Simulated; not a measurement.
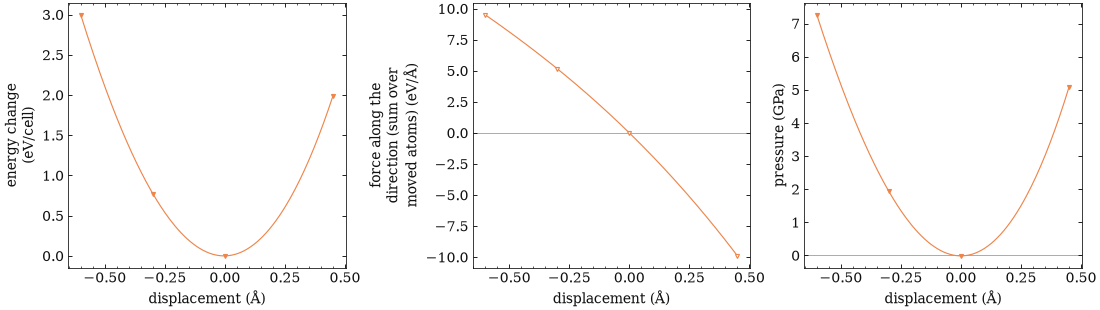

The plot gives the computed energy change, force along the direction (sum over moved atoms) and pressure against displacement for Te₂Mo, space group P6_3/mmc (No. 194).

The given structure:
```
CELL_PARAMETERS angstrom
3.49640 0.00000 0.00000
-1.74820 3.02797 0.00000
0.00000 0.00000 13.70084
ATOMIC_POSITIONS crystal
Te 0.33333 0.66667 0.61734
Te 0.66667 0.33333 0.11734
Te 0.33333 0.66667 0.88266
Te 0.66667 0.33333 0.38266
Mo 0.33333 0.66667 0.25000
Mo 0.66667 0.33333 0.75000
```

Calculation: one atom of a crystal moved along a line, all else fixed, by plane-wave density functional theory with PAW datasets, free energies less that of the undisturbed cell, pressure positive in compression; scalar-relativistic. Level: PBE with D3(BJ), no spin polarisation.

| setting | value |
| --- | --- |
| wave cutoff | 420 eV |
| k mesh | 12×12×2 |
| occupations | Gaussian |
| smearing width | 0.05 eV |
| k shift | (0, 0, 0) (mesh steps) |
| start | relaxed |
| moved atom | 5 |
| direction | (−0.6436, −0.3716, −0.6691) (Cartesian unit vector) |

Is the given structure stable along this path?

Yes: the energy rises on both sides of the starting structure, which is therefore a minimum along this path.

How does the force along the direction (sum over moved atoms) vary with displacement?

It falls from 9.5 eV/Å at displacement −0.60 Å to −9.9 eV/Å at 0.45 Å, and changes sign near 0.00 Å.

How does the pressure vary with displacement?

It goes from 7.266 GPa at displacement −0.60 Å to 5.086 GPa at 0.45 Å, not monotonically, with a low of −0.014 GPa at 0.00 Å.

Keep in mind: gap closes along the scan on a mesh chosen for the insulator.

Time and hardware: 4 of the runs behind this (PBE+D3(BJ) single point; inputs of 6 atoms) took 8.8 to 63 s of wall time each, on 1 to 2 threads of Arm Neoverse V1 or Intel Xeon Platinum 8259CL (Skylake/Cascade Lake). Launch command of the longest: `dft run input.yaml --threads 1 --pin off --max-ram 2560MiB --backend cpu --events-out ev --progress --plain --runs-dir out`. The hosts were shared, and the program was a development build.
